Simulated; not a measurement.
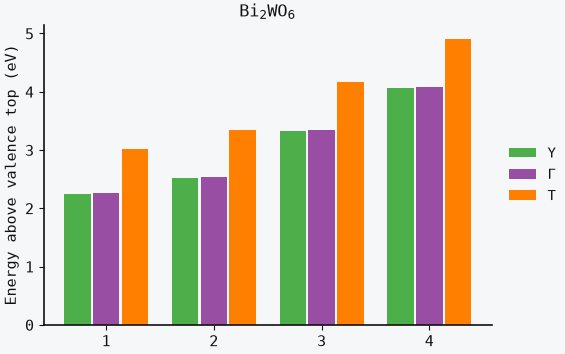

Lowest conduction level at each named k point, counted from the valence-band top at Y, by several methods on one cell of Bi$_{2}$WO$_{6}$, space group Aea2, 18 atoms in the primitive cell, relaxed with r2SCAN; a = 5.50 Å, b = 8.73 Å, c = 8.73 Å, α = 143.14°, β = 90.00°, γ = 90.00°. All runs are without spin-orbit coupling and carry no moments. In reduced coordinates of the cell that was run, Y is (0, −0.5, 0.5) and T is (0.5, −0.5, 0.5). The cell is at 5 GPa in PBE.

> Which column is which method? They are r2SCAN, PBE, PBE0 and HSE06.

1 is PBE; 2 is r2SCAN; 3 is HSE06; 4 is PBE0.

| method | program | Y (eV) | Γ (eV) | T (eV) |
| --- | --- | --- | --- | --- |
| PBE | unnamed code | 2.24 | 2.27 | 3.01 |
| r2SCAN | unnamed code | 2.52 | 2.54 | 3.34 |
| HSE06 | unnamed code | 3.32 | 3.35 | 4.17 |
| PBE0 | unnamed code | 4.06 | 4.09 | 4.90 |

> Does HSE06 shift these levels rigidly from PBE?

The shifts are +1.08 eV at Y, +1.08 eV at Γ and +1.16 eV at T, and at points that aren't plotted +1.17 eV (S), +1.17 eV (Z), +1.15 eV (R), +1.16 eV (X) and +1.16 eV (A): over the named points that both runs hold, a spread of 0.09 eV on a mean of 1.14 eV, so one shift describes them well.

Settings. PBE: built-in PAW set, 6×6×6 k mesh, 420 eV cutoff, Fermi-Dirac smearing of 0.02 eV. r2SCAN: built-in PAW set, 6×6×6 k mesh, 500 eV cutoff, fixed occupations. HSE06: built-in PAW set, 4×4×4 k mesh, 420 eV cutoff, fixed occupations. PBE0: built-in PAW set, 4×4×4 k mesh, 420 eV cutoff, fixed occupations.

Spin-orbit coupling is left out, which matters for Bi and W. The cell comes from a database of computed structures, and whether it is the stable form of this composition wasn't checked. r2SCAN, HSE06 and PBE0: the PAW data sets were made with another functional. In reduced coordinates of the cell that was run, S is (0, 0, 0.5), Z is (0.5, 0, 0), R is (0.5, 0, 0.5), X is (0, 0.278, 0.278) and A is (0.5, 0.278, 0.278).

Wall time of the runs with 18 atoms in the input: r2SCAN single point, 14 s; PBE band structure, 17 s; HSE06 single point, 4.3 min; PBE0 single point, 5.3 min. They ran on one NVIDIA H100 GPU, with 2 threads of AMD EPYC 7R13 (Zen 3). Each time covers all that its run computed. The hosts were shared, and the program was a development build.
